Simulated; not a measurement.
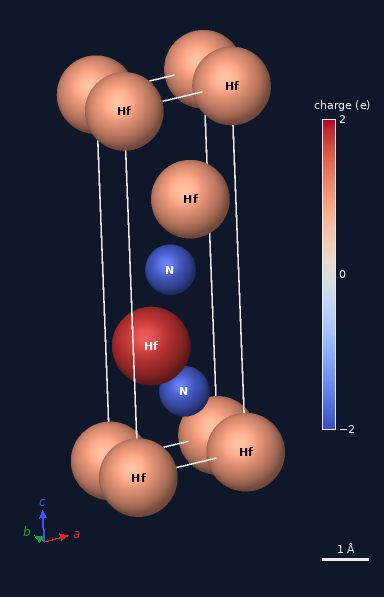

Structure drawing (spheres-only), viewed slightly off an axis. The wireframe shows the cell (the run's own, in a reduced setting). The atoms of this Hf₃N₂ cell are coloured by their Bader charge.

Run with an electronic-structure code, DFT PBEsol, scalar-relativistic, plane waves, PAW and these settings: a 420 eV plane-wave basis, k-points about 0.19 Å⁻¹ apart, Gaussian smearing of 0.1 eV, no spin polarisation.

Question: What charges do the elements carry?

Answer: Most positive: Hf; most negative: N. Charges: about Hf +1.0 to +1.8 e; N -1.9 to -1.8 e.

The starting point was a structure listed in the Materials Project. Earlier steps of the study may have refined or changed the cell and positions. The program was used for an electronic-structure calculation on it.

At this level of theory the cell isn't at rest (stretched, at -7 GPa), so its distances can differ from those at equilibrium, the more so the softer the solid.

Run time: the PBEsol single point behind this (5 atoms in its input) needed 4.6 min on one thread of AMD EPYC 7R43 (Zen 3), with a peak memory of 1.4 GiB. The host was shared, so the time is rough. The program was a development build.
